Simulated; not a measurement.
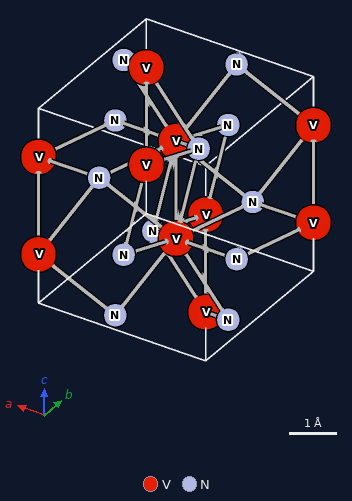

Phonons of a crystal of VN2, space group I4/mcm (No. 140), at the zone centre. A ball-and-stick model of the conventional cell (2 times the calculation's cell), seen from a free direction. Lengths and directions refer to the drawn axes.

The calculation used an electronic-structure code, DFT PBE, scalar-relativistic, plane waves, PAW.

Input
```yaml
crystal:
  lattice:
    - [-2.1513038807, 2.1513038807, 2.4945854855]
    - [2.1513038807, -2.1513038807, 2.4945854855]
    - [2.1513038807, 2.1513038807, -2.4945854855]
  atoms:
    - { symbol: V, position: [0.25, 0.25, 0.0] }
    - { symbol: V, position: [0.75, 0.75, 0.0] }
    - { symbol: "N", position: [0.1135741936, 0.6135741936, 0.7271483873] }
    - { symbol: "N", position: [0.6135741936, 0.8864258064, 0.5] }
    - { symbol: "N", position: [0.8864258064, 0.3864258064, 0.2728516127] }
    - { symbol: "N", position: [0.3864258064, 0.1135741936, 0.5] }
basis:
  ecutwfc: 420
kpoints:
  mp_grid: { grid: [12, 12, 12] }
hamiltonian:
  xc: pbe
scf:
  occupations: { method: fermi_dirac, width: 0.15 }
output:
  eigenvalues: true
phonons:
  method: dfpt
  eigenvectors: true
```

Run as
```bash
dft run input.yaml --threads 2 --pin off --max-ram 7168MiB --backend cpu --events-out ev --progress --plain --runs-dir out
```

The frequencies depend somewhat on the k-mesh and the smearing.

Question: Which optical modes does it have, at what frequencies, and is it stable there?

Answer: The calculation's cell holds 6 atoms, so there are 15 optical modes, in 11 levels. The optical modes span A₂u + 2A₂g + 2E_g + B₁u + 2E_u + B₁g + A₁g + B₂g. No level is unstable.

```csv
level,symmetry,frequency (cm⁻¹),activity
1,A₂u,203,infrared-active
2,A₂g,220,silent
3,E_g,304,Raman-active
4,B₁u,452,silent
5,E_u,538,infrared-active
6,E_u,614,infrared-active
7,E_g,630,Raman-active
8,A₂g,640,silent
9,B₁g,666,Raman-active
10,A₁g,966,Raman-active
11,B₂g,1007,Raman-active
```

In this calculation the crystal has no gap, so free carriers would screen its infrared response.

The modes drawn as arrows (one member of each degenerate set), 6 of the levels:

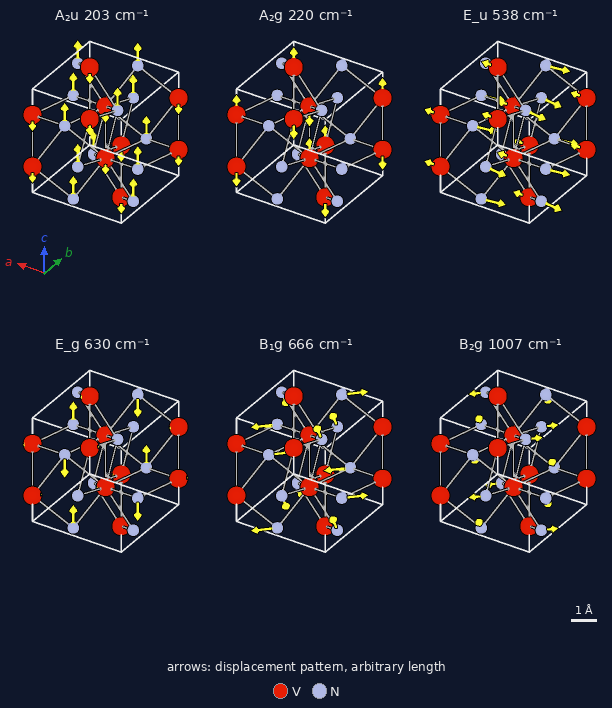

The PBE phonon run behind this needed 5.3 min (wall time) on 2 threads of Arm Neoverse V2, with a peak memory of 4.1 GiB. The host was shared with other jobs. The program was a development build.
